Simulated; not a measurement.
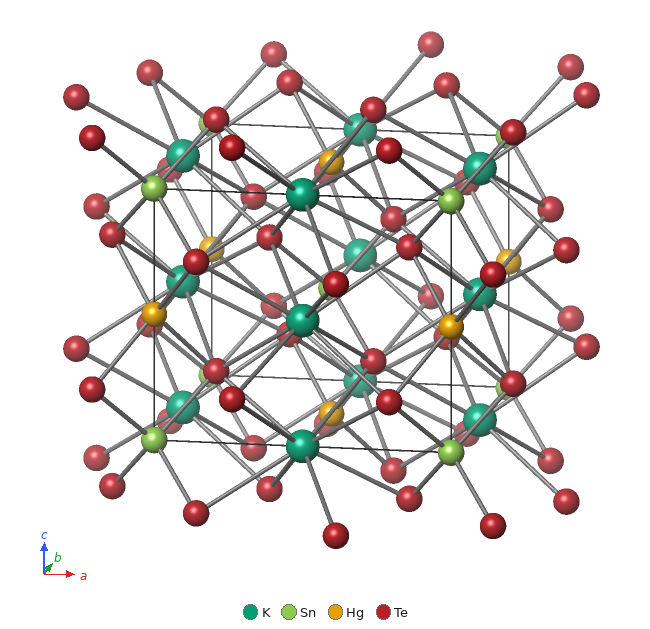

A ball-and-stick rendering, viewed slightly off an axis. The conventional unit cell is outlined; an atom on or near a face, edge or corner is repeated at each equivalent position. A few atoms beyond the faces are included.

K2SnHgTe4, space group I-42m (No. 121), a = 8.707 Å, b = 8.707 Å, c = 7.420 Å, α = 90.00°, β = 90.00°, γ = 90.00°. It goes back to a structure listed in the Materials Project. Earlier steps of the study, as a rule a relaxation of our own, may have changed the cell and positions, so they can lie some per cent off the listed ones. It went into a calculation with the program.

This one geometry was computed with an electronic-structure code (DFT, plane waves, PAW) at five levels of theory: HSE06, PBE, PBE with spin-orbit coupling, r2SCAN and PBE0. It was relaxed beforehand with r2SCAN.

How does the band gap change with the level of theory?

Answer. PBE with spin-orbit coupling: a gap of 0.41 eV, indirect; PBE: a gap of 0.52 eV, indirect; r2SCAN: a gap of 0.77 eV, indirect; HSE06: a gap of 1.18 eV, indirect; PBE0: a gap of 1.82 eV, indirect.

Collect the results in a table.

Answer.
| level | cutoff (eV) | k-mesh of the run's cell | gap (eV) | pressure (GPa) |
| --- | --- | --- | --- | --- |
| HSE06 | 420 | 4×4×4 | 1.18 | -0.2 |
| PBE | 420 | 4×4×4 | 0.52 | 0.9 |
| PBE with spin-orbit coupling | 420 | 4×4×4 | 0.41 | 0.9 |
| r2SCAN | 500 | 4×4×4 | 0.77 | 0.0 |
| PBE0 | 420 | 4×4×4 | 1.82 | -0.3 |

Gaps are taken on the k-mesh, the band path or extra points of each run.

Time and hardware: 5 timed runs behind this (inputs of 8 atoms) needed 16 s to 5.7 min of wall time each (median 80 s), on 4 threads of Arm Neoverse V2. Among them: r2SCAN single point, 16 s; PBE band structure, 23 s; HSE06 single point, 5.4 min; PBE0 single point, 5.7 min. The times give a sense of scale, and aren't a controlled comparison. The hosts were shared, and the program was a development build.
